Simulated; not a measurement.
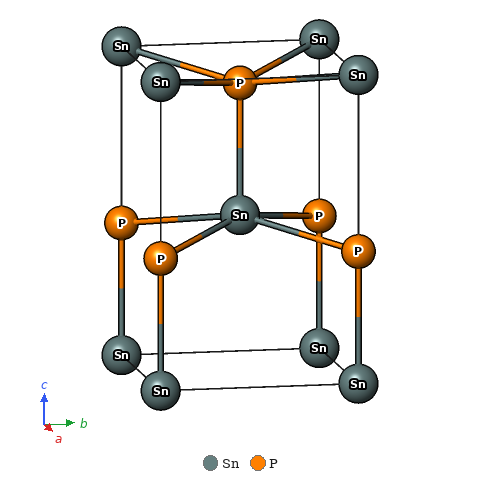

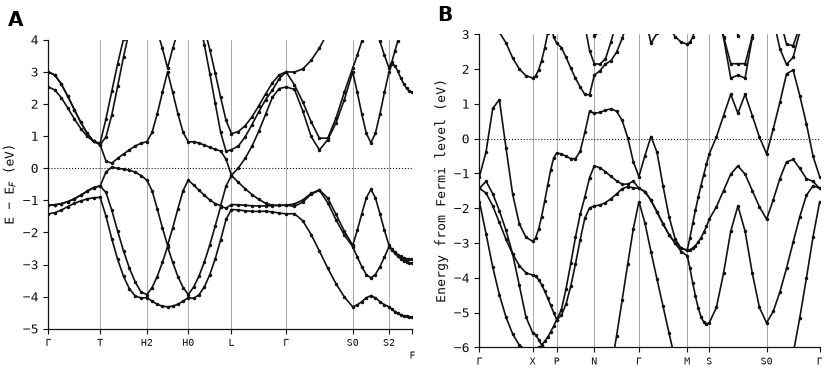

The first picture shows a structure, the second two computed band structures of different materials (energies from the Fermi level, put mid-gap where there is a gap). The structure was calculated with DFT, PBEsol, all-electron PAW with datasets made for the crystal, scalar-relativistic, no spin polarisation.

### Which plot belongs to the structure shown?

B. The structure is SnP, space group I4mm, 2 atoms in the cell, and the calculation gives a metal. The other plot: A is Bi, space group R-3m, 2 atoms in the cell (PBEsol, metal).

Of two timed runs behind this, the shorter took 12 s of wall time and the longer 26 s, on one thread of Intel Xeon 6975P-C (Granite Rapids) or Intel Xeon Platinum 8488C (Sapphire Rapids). Shared hosts; development build.
